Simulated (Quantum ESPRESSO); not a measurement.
## Energy of LiPdH along an even scaling of the cell

System: LiPdH (P4/mmm, 3 atoms in the cell).
Method: Kohn-Sham DFT of a periodic cell, PBE, SSSP 1.3 efficiency PBE, no spin polarisation (Quantum ESPRESSO 7.5).

The 7 runs differ only in the geometry, by an even scaling of the cell at fixed fractional positions. The structure derives from a Materials Project entry.

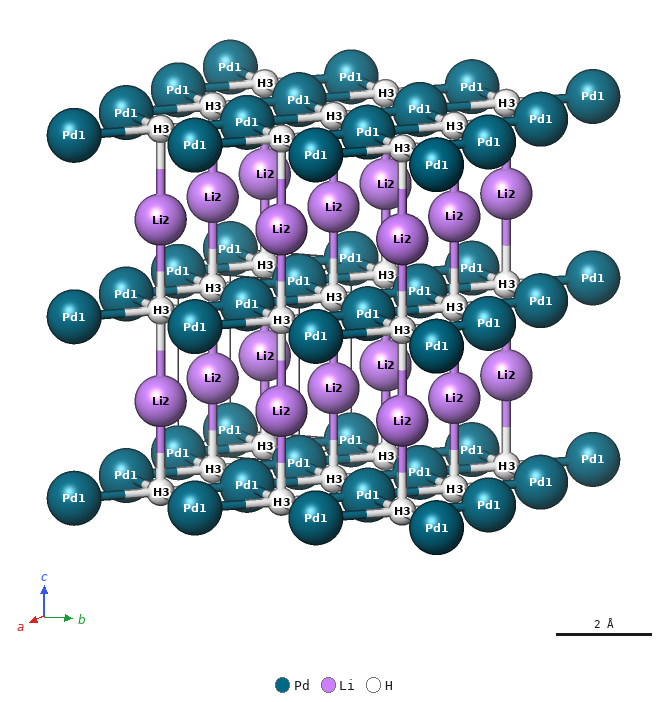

Figure 1. The structure of run 4 (ball-and-stick view of the cell of the calculation, repeated 3 × 3 × 2, seen slightly off an axis; atoms are numbered from 1 in the order of the input).

### Input of run 4
```
&CONTROL
  calculation = 'scf'
  prefix = 'pwscf'
  outdir = './tmp'
  pseudo_dir = './pseudo'
  tprnfor = .true.
  tstress = .true.
  disk_io = 'nowf'
/
&SYSTEM
  ibrav = 0
  nat = 3
  ntyp = 3
  ecutwfc = 60
  ecutrho = 480
  nbnd = 18
  occupations = 'smearing'
  smearing = 'fd'
  degauss = 0.00367493
/
&ELECTRONS
  conv_thr = 6d-10
  electron_maxstep = 120
  mixing_beta = 0.5
/
ATOMIC_SPECIES
Pd   106.4200 Pd_ONCV_PBE-1.0.oncvpsp.upf
Li     6.9400 li_pbe_v1.4.uspp.F.UPF
H      1.0080 H.pbe-rrkjus_psl.1.0.0.UPF
CELL_PARAMETERS angstrom
   2.7794667000    0.0000000000    0.0000000000
   0.0000000000    2.7794667000    0.0000000000
   0.0000000000    0.0000000000    3.9043154300
ATOMIC_POSITIONS crystal
Pd     0.0000000000    0.0000000000    0.0000000000
Li     0.5000000000    0.5000000000    0.5000000000
H      0.5000000000    0.5000000000    0.0000000000
K_POINTS automatic
10 10 7 0 0 0
```

Command:
```bash
OMP_NUM_THREADS=1 pw.x -in pw.in > pw.out
```

Run 3 differs from it as follows:
```diff
-   2.7794667000    0.0000000000    0.0000000000
-   0.0000000000    2.7794667000    0.0000000000
-   0.0000000000    0.0000000000    3.9043154300
+   2.7608119990    0.0000000000    0.0000000000
+   0.0000000000    2.7608119990    0.0000000000
+   0.0000000000    0.0000000000    3.8781111812
```

### Results, with one run withheld

| run | volume per atom (Å³) | free energy per atom, from the lowest run given (meV) | pressure (GPa) |
| --- | --- | --- | --- |
| 1 | 9.451 | 22.45 | 9.32 |
| 2 | 9.652 | 12.36 | 6.62 |
| 3 | 9.853 | ? | ? |
| 4 | 10.054 | 1.45 | 2.06 |
| 5 | 10.255 | 0.00 | 0.13 |
| 6 | 10.456 | 0.85 | −1.61 |
| 7 | 10.657 | 3.75 | −3.16 |

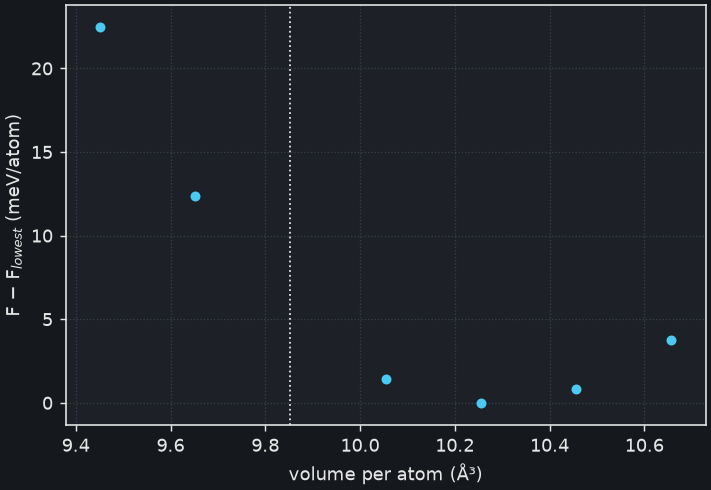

Figure 2. Free energy per atom of the runs given; the dotted line marks run 3.

Fit the runs given and predict run 3.

A cubic polynomial in V^(−2/3) (the Birch–Murnaghan form), fitted to the 6 runs given, misses them by under 0.01 meV per atom. With x = V^(−2/3) − 0.21441 Å⁻², it reads F = 1.2172 + 860.51 x + 1.5096e+05 x² + 2.2591e+05 x³ (meV per atom). At run 3 it gives 5.47 meV per atom, and the run itself gives 5.47. The slope of the fit gives a pressure −dF/dV of 4.30 GPa there, and the run prints 4.22 GPa. The two needn't agree exactly: the fit is approximate, and the printed stress carries an error of its own. The fit has its minimum at 10.278 Å³ per atom, where V d²F/dV² gives 92.4 GPa. Cell shape and fractional positions are held, so this is the stiffness under even scaling; the relaxed bulk modulus wasn't computed.

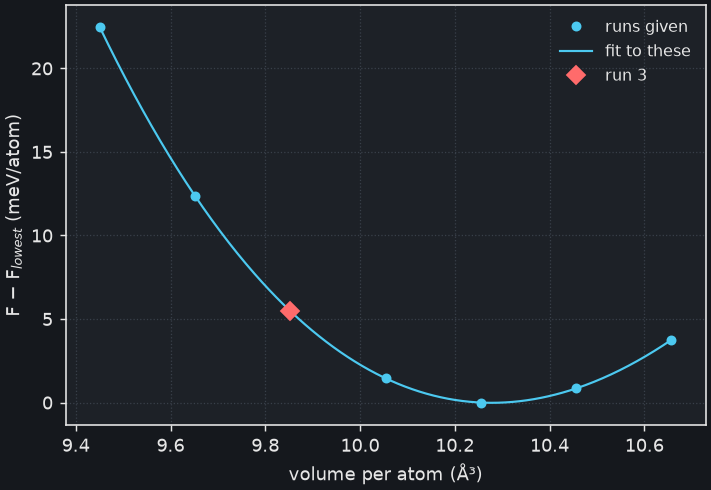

Figure 3. The fit and the withheld run.

### Some lines of the output (run 3)
```
[...]
     number of k points=    84  Fermi-Dirac smearing, width (Ry)=  0.0037
     total energy              =    -268.83624576 Ry
     total energy              =    -268.90559683 Ry
     total energy              =    -268.93280285 Ry
     total energy              =    -268.93308486 Ry
     total energy              =    -268.93313593 Ry
     total energy              =    -268.93313761 Ry
     total energy              =    -268.93313768 Ry
     total energy              =    -268.93313770 Ry
     the Fermi energy is    12.0848 ev
!    total energy              =    -268.93313770 Ry
     The total energy is F=E-TS. E is the sum of the following terms:
     Computing stress (Cartesian axis) and pressure
          total   stress  (Ry/bohr**3)                   (kbar)     P=       42.15
```

Timing: 7 timed runs behind this (PBE single point; inputs of 3 atoms) took 24 to 36 s of wall time each (median 26 s), on one thread of Arm Neoverse V1. The hosts were shared with other jobs.
